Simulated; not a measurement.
Crystal: Bi, the geometry relaxed with DFT PBE, scalar-relativistic, plane waves, PAW; the starting structure was generated, so it need not be a known form of this composition.

```cif
data_structure
_symmetry_space_group_name_H-M 'P6/mmm'
_symmetry_Int_Tables_number 191
_cell_length_a 3.4442
_cell_length_b 3.4442
_cell_length_c 3.2802
_cell_angle_alpha 90.000
_cell_angle_beta 90.000
_cell_angle_gamma 120.000
_cell_volume 33.70
loop_
_atom_site_label
_atom_site_type_symbol
_atom_site_symmetry_multiplicity
_atom_site_Wyckoff_symbol
_atom_site_fract_x
_atom_site_fract_y
_atom_site_fract_z
_atom_site_occupancy
Bi1 Bi 1 a 0.00000 0.00000 0.00000 1
```

Q: What does its first Brillouin zone look like, and which path through it is standard?

A: It has a primitive hexagonal lattice (hP; extended symbol hP2). The zone is a hexagonal prism in its combinatorial type: 8 faces (6 with 4 edges, 2 with 6 edges), 18 edges, 12 vertices. Path: Γ–M–K–Γ–A–L–H–A | L–M | H–K.

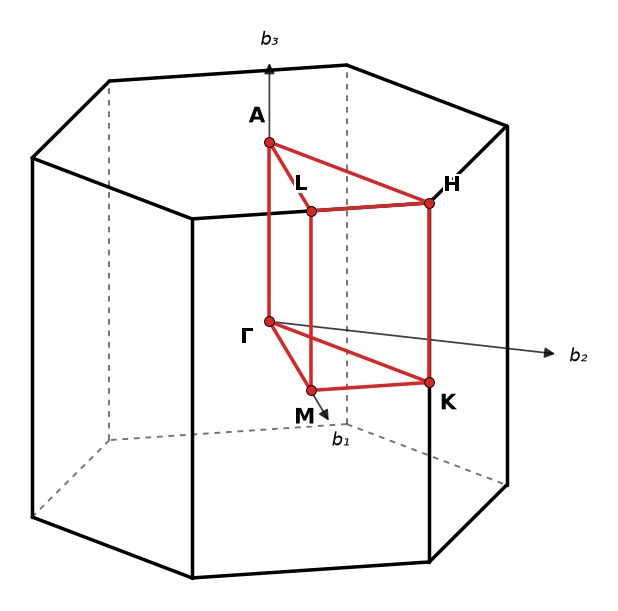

Labels and path follow the convention of Hinuma et al. (2017), as computed by seekpath; the arrows show the directions of the reciprocal primitive vectors b₁, b₂, b₃, in which coordinates are given; lengths include the factor 2π.

| point | k₁ | k₂ | k₃ | length of k (1/Å) |
| --- | --- | --- | --- | --- |
| Γ | 0 | 0 | 0 | 0.000 |
| A | 0 | 0 | 1/2 | 0.958 |
| K | 1/3 | 1/3 | 0 | 1.216 |
| H | 1/3 | 1/3 | 1/2 | 1.548 |
| M | 1/2 | 0 | 0 | 1.053 |
| L | 1/2 | 0 | 1/2 | 1.424 |

Timing: the PBE cell relaxation behind this took 12 s on one thread (processor not recorded). The program was a development build.
